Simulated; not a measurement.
# A series of single points on Ti3Al

System: Ti3Al (P3m1, 4 atoms in the cell).
Method: DFT PBEsol, scalar-relativistic, plane waves, PAW, no spin polarisation.

The 8 runs differ only in the geometry, by a shift of atoms along one path in a fixed cell. The shift s is measured from run 5: Ti2 moves along the Cartesian direction (0.00, 0.00, 1.00). The structure derives from a Materials Project entry.

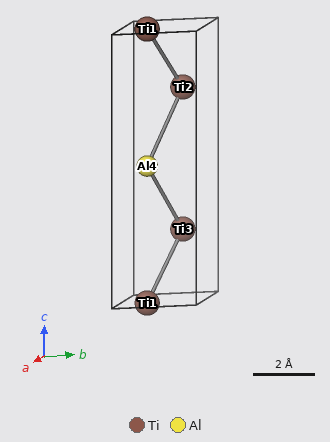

Figure 1. The structure of run 5 (ball-and-stick view of the cell of the calculation, seen slightly off an axis; atoms are numbered from 1 in the order of the input). An atom can appear more than once, as a periodic image.

### Input of run 5
```yaml
crystal:
  lattice:
    - [2.8957824532, 0.0, 0.0]
    - [-1.4478912266, 2.5078211683, 0.0]
    - [0.0, 0.0, 9.1393541757]
  atoms:
    - { symbol: Ti, position: [0.6666666667, 0.3333333333, 0.0] }
    - { symbol: Ti, position: [0.3333333333, 0.6666666667, 0.7675886821] }
    - { symbol: Ti, position: [0.3333333333, 0.6666666667, 0.2488238562] }
    - { symbol: Al, position: [0.6666666667, 0.3333333333, 0.5] }
basis:
  ecutwfc: 420
kpoints:
  mp_grid: { grid: [18, 18, 6] }
hamiltonian:
  xc: pbesol
scf:
  occupations: { method: gaussian, width: 0.15 }
output:
  forces: true
  stress: true
  eigenvalues: true
```

Command:
```bash
dft run input.yaml --threads 1 --pin off --max-ram 2560MiB --backend cpu --events-out ev --progress --plain --runs-dir out
```

Run 6 differs from it as follows:
```diff
-    - { symbol: Ti, position: [0.3333333333, 0.6666666667, 0.7675886821] }
+    - { symbol: Ti, position: [0.3333333333, 0.6666666667, 0.7730595281] }
```

### Results, with one run withheld

| run | shift s of Ti2 (Å) | free energy per atom, from the lowest run given (meV) | pressure (GPa) | force along the path (eV/Å) |
| --- | --- | --- | --- | --- |
| 1 | −0.4500 | 78.60 | 1.68 | 2.244 |
| 2 | −0.3500 | 33.06 | 0.65 | 1.425 |
| 3 | −0.2500 | 6.50 | 0.09 | 0.707 |
| 4 | −0.1000 | 0.00 | 0.15 | −0.373 |
| 5 | 0.0000 | 19.04 | 0.82 | −1.165 |
| 6 | 0.0500 | ? | ? | ? |
| 7 | 0.1000 | 59.11 | 1.97 | −2.059 |
| 8 | 0.1500 | 87.87 | 2.72 | −2.548 |

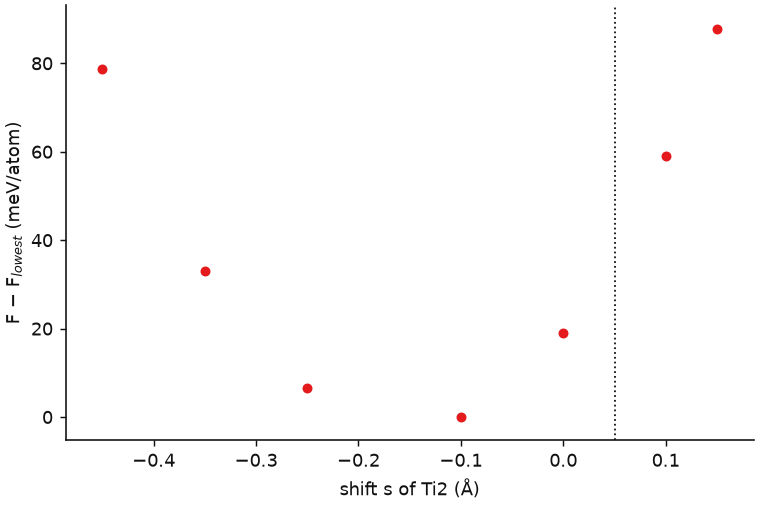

Figure 2. Free energy per atom of the runs given; the dotted line marks run 6.

What should run 6 give?

A cubic polynomial in the coordinate, fitted to the 7 runs given, misses them by at most 0.58 meV per atom. With x = s + 0.1286, it reads F = −2.4688 + 43.108 x + 963.9 x² + 146.91 x³ (meV per atom). At run 6 it gives 36.81 meV per atom, and the run itself gives 36.29. The slope of the fit gives a force −dF/ds of −1.606 eV/Å along the path (summed over the atoms that move), and the printed forces give −1.598 eV/Å. The fit has its minimum at s = −0.1511 Å.

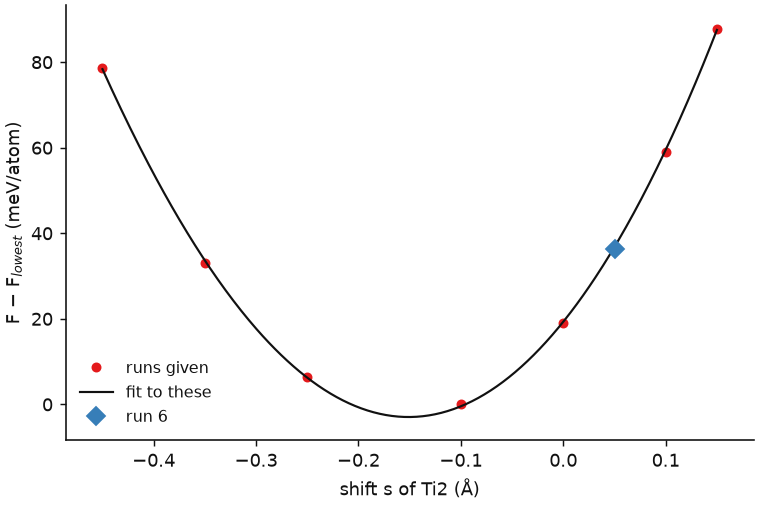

Figure 3. The fit and the withheld run.

### Output, shortened to warnings, some set-up lines, iterations and results (run 6)
```
Basis set: ecut = 420 eV, 1267 PW (Γ), exchange–correlation on 40×40×128 points (8 copies of the dense FFT grid, shifted against one another)
Symmetry: 6 space group operations
k-points: 202 of 1944 (time reversal used)
Initial density: superposition of atomic densities (neutral atoms: chi_scale 0, normalization atom), corrected by the library's trained network
[...]
SCF iter   1: F=—  HF=-7946.638104 eV  |F-HF|=—  |Δ(HF+E_count)|=         —  Δρ=1.05e-2  dr2=1.55e-1  ethr=1.77e-3  ⟨swp⟩=4.8  Hψ=20228  notcnv=0
SCF iter   2: F=—  HF=-7946.625590 eV  |F-HF|=—  |Δ(HF+E_count)|=   1.25e-2  Δρ=7.24e-3  dr2=1.16e-1  ethr=3.97e-4  ⟨swp⟩=1.6  Hψ=6613  notcnv=0  defer=4
SCF iter   3: F=—  HF=-7946.620370 eV  |F-HF|=—  |Δ(HF+E_count)|=   5.22e-3  Δρ=2.39e-3  dr2=3.75e-2  ethr=2.96e-4  ⟨swp⟩=2.0  Hψ=5526  notcnv=0  defer=4
SCF iter   4: F=—  HF=-7946.618644 eV  |F-HF|=—  |Δ(HF+E_count)|=   1.73e-3  Δρ=1.29e-3  dr2=1.43e-2  ethr=9.63e-5  ⟨swp⟩=2.1  Hψ=5940  notcnv=0  defer=4
SCF iter   5: F=—  HF=-7946.617988 eV  |F-HF|=—  |Δ(HF+E_count)|=   6.56e-4  Δρ=5.63e-4  dr2=1.54e-3  ethr=3.65e-5  ⟨swp⟩=1.2  Hψ=4865  notcnv=0  defer=4
SCF iter   6: F=—  HF=-7946.617908 eV  |F-HF|=—  |Δ(HF+E_count)|=   7.99e-5  Δρ=1.77e-4  dr2=7.94e-5  ethr=3.94e-6  ⟨swp⟩=1.3  Hψ=4894  notcnv=0  defer=4
SCF iter   7: F=—  HF=-7946.617886 eV  |F-HF|=—  |Δ(HF+E_count)|=   2.23e-5  Δρ=7.12e-5  dr2=3.01e-6  ethr=2.04e-7  ⟨swp⟩=1.6  Hψ=5065  notcnv=0  defer=16
SCF iter   8: F=-7946.617886 eV  HF=-7946.617886 eV  |F-HF|=4.09e-9  |Δ(HF+E_count)|=   1.81e-7  Δρ=1.66e-5  dr2=9.61e-8  ethr=2.56e-10  ⟨swp⟩=3.5  Hψ=16797  notcnv=0
SCF 1 converged in 8 iterations: F = -7946.617886 eV  dr2 = 9.61e-8
SCF converged after 8 iterations
Free energy (F): -7946.617886 eV
Harris-Foulkes:  -7946.617886 eV  (|F-HF|=4.09e-9)
Internal energy: -7946.578019 eV  (E = F + TS)
E sigma→0 (E₀):  -7946.597953 eV
Entropy (-TS):   -0.039867 eV (-9.967 meV/atom)
Fermi energy:    12.164990 eV
--- Per-component energies (eV) ---
  E_band       = -481.872337
  E_kinetic    = 842.920364
  E_local      = -3800.020463  (includes V_loc(G=0)·N_el)
  E_nonlocal   = 38.561488
  E_hartree    = 1673.771239
  E_xc         = -330.614609
  E_vxc        = -395.152128  (∫ρ·V_xc dr)
  E_paw        = -3522.611353  (= ΣΔE_a)
  E_vpaw       = -515.716812  (= ΣTr[D̂ρ^β])
  E_aug_tail   = 0.000320  (compensation charges beyond the density's cutoff)
  E_ewald      = -2849.022298
  E_core_change = 0.437292  (= ΣΔE_core)
  E_smearing   = -0.039867  (= −TS)
  E_closure    = -0.000000  (closes the sum)
  Σ components = -7946.617886   (vs F -7946.617886, Δ=0.00e0)
--- Forces (eV/Å), atoms counted from 1 ---
  atom   1  Ti     0.00000000     0.00000000     0.86009676
  atom   2  Ti    -0.00000000    -0.00000000    -1.59795588
  atom   3  Ti     0.00000000    -0.00000000     0.21663083
  atom   4  Al     0.00000000    -0.00000000     0.52114934
  max |Σ_I F_I| component: 7.90e-5 eV/Å
--- Stress (GPa, compression-positive) ---
        1.256892       0.000000       0.000000
        0.000000       1.256892       0.000000
        0.000000       0.000000       1.481744
  P = ⅓ Tr σ = 1.3318 GPa (13.318 kbar)
```

Run times: 8 timed runs behind this (PBEsol single point; inputs of 4 atoms) needed 16 to 21 s of wall time each (median 16 s), on one thread of Intel Xeon Platinum 8488C (Sapphire Rapids). The hosts were shared, and the program was a development build.
